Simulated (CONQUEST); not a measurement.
## A series of single points on PbF2

System: PbF2 (Fm-3m, 6 atoms in the cell).
Method: Kohn-Sham DFT of a periodic cell, PBE, PseudoDojo NC PBE, no spin polarisation (CONQUEST 1.3).

The 7 runs differ only in the geometry, by an even scaling of the cell at fixed fractional positions. The structure derives from an entry of the Crystallography Open Database.

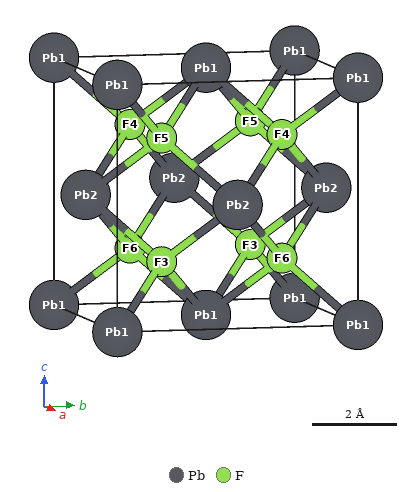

Figure 1. The structure of run 4 (ball-and-stick view of the cell 2 times as large as that of the calculation, set on its symmetry axes, seen slightly off an axis; atoms are numbered from 1 in the order of the input).

### Input of run 4
```
IO.Title PbF2
IO.Coordinates coords.dat
IO.FractionalAtomicCoords T
IO.Iprint 2
IO.Iprint_init 1
General.NumberOfSpecies 2
General.PseudopotentialType hamann
AtomMove.TypeOfRun static
AtomMove.FullStress T
Grid.PointsAlongX 48
Grid.PointsAlongY 48
Grid.PointsAlongZ 64
DM.SolutionMethod diagon
Diag.MPMesh T
Diag.GammaCentred T
Diag.MPMeshX 6
Diag.MPMeshY 6
Diag.MPMeshZ 5
Diag.kT 0.00183747
minE.SCTolerance 1e-6
SC.MaxIters 100
IO.AtomChargeOutput T
%block ChemicalSpeciesLabel
1 207.200 Pb
2 19.000 F
%endblock
```

Command:
```bash
OMP_NUM_THREADS=1 Conquest
```

Lattice vectors (Å) and fractional positions of run 4:
```
   4.191248    0.000000    0.000000
   0.000000    4.191248    0.000000
   0.000000    0.000000    5.927320
Pb  0.000000  0.000000  0.000000
Pb  0.500000  0.500000  0.500000
F   0.000000  0.500000  0.250000
F   0.500000  0.000000  0.750000
F   0.000000  0.500000  0.750000
F   0.500000  0.000000  0.250000
```

Run 6 has the same physical settings and fractional positions; its lattice vectors (Å) are:
```
   4.246402    0.000000    0.000000
   0.000000    4.246402    0.000000
   0.000000    0.000000    6.005320
```

### Results, with one run withheld

```csv
run,volume per atom (Å³),"free energy per atom, from the lowest run given (meV)",pressure (GPa),gap on the mesh (eV)
1,16.313,40.68,9.06,4.35
2,16.660,23.61,6.66,4.34
3,17.007,11.62,4.46,4.33
4,17.354,3.94,2.65,4.31
5,17.701,0.00,0.97,4.29
6,18.048,?,?,?
7,18.395,2.74,−2.08,4.24
```

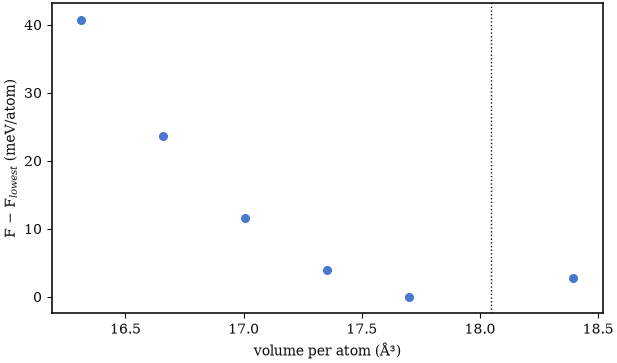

Figure 2. Free energy per atom of the runs given; the dotted line marks run 6.

Estimate the energy of run 6 from the others.

A cubic polynomial in V^(−2/3) (the Birch–Murnaghan form), fitted to the 6 runs given, misses them by at most 0.08 meV per atom. With x = V^(−2/3) − 0.14998 Å⁻², it reads F = 6.4265 + 3609.8 x + 4.7419e+05 x² + 7.5713e+05 x³ (meV per atom). At run 6 it gives −0.19 meV per atom, and the run itself gives −0.27. The slope of the fit gives a pressure −dF/dV of −0.64 GPa there, and the run prints −0.67 GPa. The fit has its minimum at 17.900 Å³ per atom, where V d²F/dV² gives 79.1 GPa: the bulk modulus at this level, since symmetry fixes the shape and the positions. The gap on the mesh goes, without turning, from 4.35 eV in run 1 to 4.24 eV in run 7; run 6 has 4.27 eV. These are gaps of this functional on this mesh, which can miss the band edges; they aren't the measured gap.

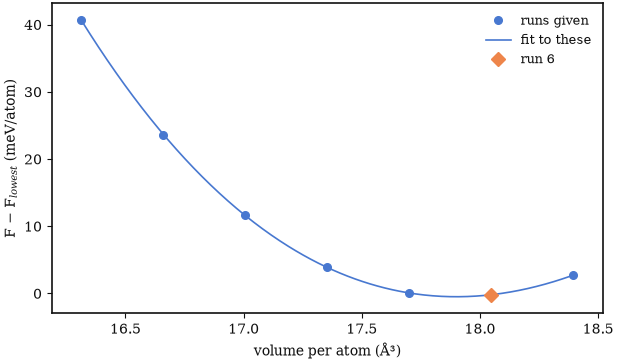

Figure 3. The fit and the withheld run.

### Some lines of the output (run 6)
```
[...]
      Using Fermi-Dirac smearing
          DFT Total Energy                 :      -239.298078142341211 Ha
          DFT Total Energy                 :      -239.475541393917780 Ha
          DFT Total Energy                 :      -239.485494466642194 Ha
          DFT Total Energy                 :      -239.485268908462245 Ha
          DFT Total Energy                 :      -239.485524153514262 Ha
          DFT Total Energy                 :      -239.485542213059489 Ha
          DFT Total Energy                 :      -239.485543332455109 Ha
          DFT Total Energy                 :      -239.485543346360686 Ha
      |* DFT total energy        =      -239.485543346360686 Ha
    force: Average pressure:     -0.66713811 GPa
```

Notes: Points of doubt noted for this run: small atomic basis. Spin–orbit coupling is left out, which matters for Pb. With a small basis of atomic orbitals these values can differ much from converged plane-wave results.

Cost: 7 timed runs behind this (PBE equation of state) took 35 to 37 s of wall time each (median 36 s), on one thread of Intel Xeon Platinum 8488C (Sapphire Rapids). The hosts were shared with other jobs.
